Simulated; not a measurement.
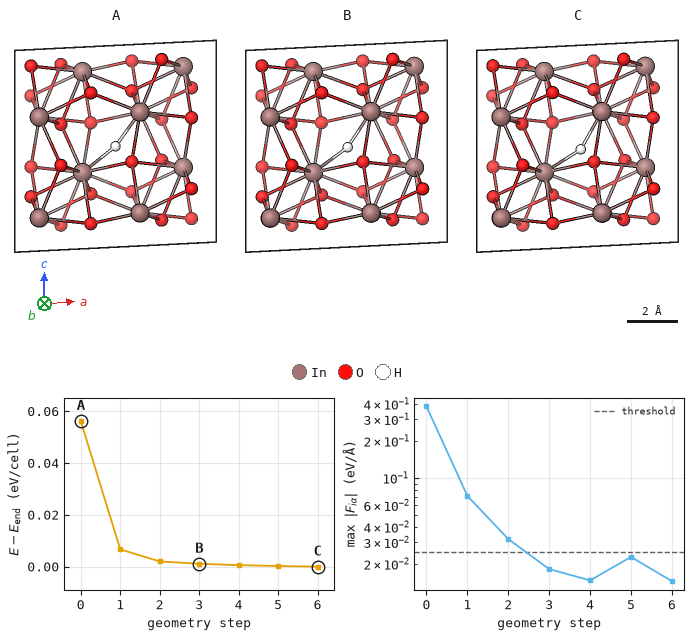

Frames of a relaxation of a defect cell of composition In₁₆HO₂₄, marked on the history of the run. The picture is a ball-and-stick view of the cell of the calculation, reduced to other axes (origin shifted), seen along the b axis. Lengths and directions refer to the drawn axes.

Case: H interstitial, charge +0, atoms relaxed at the host's cell.

Level of theory: DFT PBE, scalar-relativistic, plane waves, PAW. Settings: plane-wave cutoff 420 eV; k-point mesh 2 × 2 × 2; occupations gaussian; smearing width 0.01 eV; mesh shifted by (0.5, 0.5, 0.5); collinear spin; atoms relaxed in a fixed cell; force threshold 0.025 eV/Å; at most 45 steps.

Question: What happens along the run?

Answer: The H atom moves most: 0.18 Å roughly along [1 0 −1]. Largest moves by element: H 0.18 Å, O 0.06 Å, In 0.03 Å. The cell stays as it was. Near-neighbour distances that change, for instance: In–O 2.156 → 2.201 Å, H–In 2.120 → 2.160 Å, In–O 2.288 → 2.310 Å, In–O 2.288 → 2.268 Å. Bond angles that change, for instance: In–H–In 167.4° → 157.0°, O–In–O 90.2° → 92.6°, O–In–O 90.2° → 92.4°. Over 6 geometry steps the energy falls by 56.2 meV per cell of the calculation. The largest force component goes from 0.38 to 0.014 eV/Å. From step 0 to 3: the H atom moves most (0.06 Å), energy −55.1 meV per cell of the calculation. From step 3 to 6: the H atom moves most (0.12 Å), energy −1.1 meV per cell of the calculation.

Limits of the set-up: the periodic images lie only 8.1 Å apart, so the values are limited by the cell's size.

Time and hardware: the PBE relaxation behind this (41 atoms in its input) took 6.3 min of wall time on 4 threads of Arm Neoverse V2, with a peak memory of 2.6 GiB. Command: `dft run input.yaml --threads 4 --pin off --max-ram 10240MiB --backend cpu --events-out ev --progress --plain --runs-dir out`. The machine was shared with other jobs. The program was a development build.
